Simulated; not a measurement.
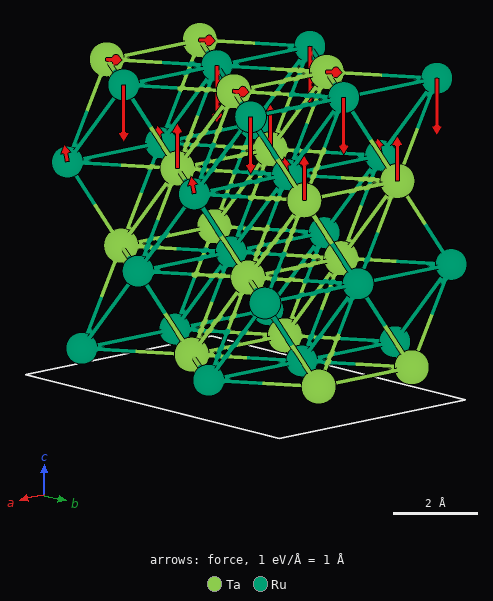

Starting geometry of a slab of composition TaRu (cut from the P4/mmm phase) with the computed forces as red arrows. A ball-and-stick model of the 2 × 2 repeat of the cell, outlined in the plane, without the vacuum, seen from a free direction.

Case: clean slab, lower half held. The slab is the (1 0 1) face of TaRu. 4 atoms are held fixed.

Theory: DFT PBEsol, scalar-relativistic, plane waves, PAW. Settings: plane-wave cutoff 420 eV; k-point mesh 10 × 7 × 1; occupations gaussian; smearing width 0.1 eV; no spin polarisation; dipole correction; atoms relaxed in a fixed cell; force threshold 0.03 eV/Å; at most 70 steps.

Q: What follows when this structure is relaxed?

A: It isn't relaxed: the largest force vector, on a Ru atom, is 1.43 eV/Å. The final displacements follow the starting forces only in part (cosine between the two patterns 0.34). A Ru atom moves most: 0.57 Å at 70° to the normal (−c side). Largest moves by element: Ru 0.57 Å, Ta 0.53 Å. The cell doesn't change. Among the contacts that change: Ru–Ru 3.387 → 3.036 Å, Ta–Ta 3.387 → 3.186 Å, Ru–Ru 3.023 → 3.219 Å, Ta–Ta 3.023 → 3.208 Å. The energy falls by 0.353 eV per cell of the calculation in 5 geometry steps. The largest force component left free by the constraints goes from 1.4 to 0.015 eV/Å. Cost: 7.1 min on 2 threads of Intel(R) Xeon(R) Processor @ 2.50GHz (Skylake/Cascade Lake) (shared host), peak memory 0.86 GiB.
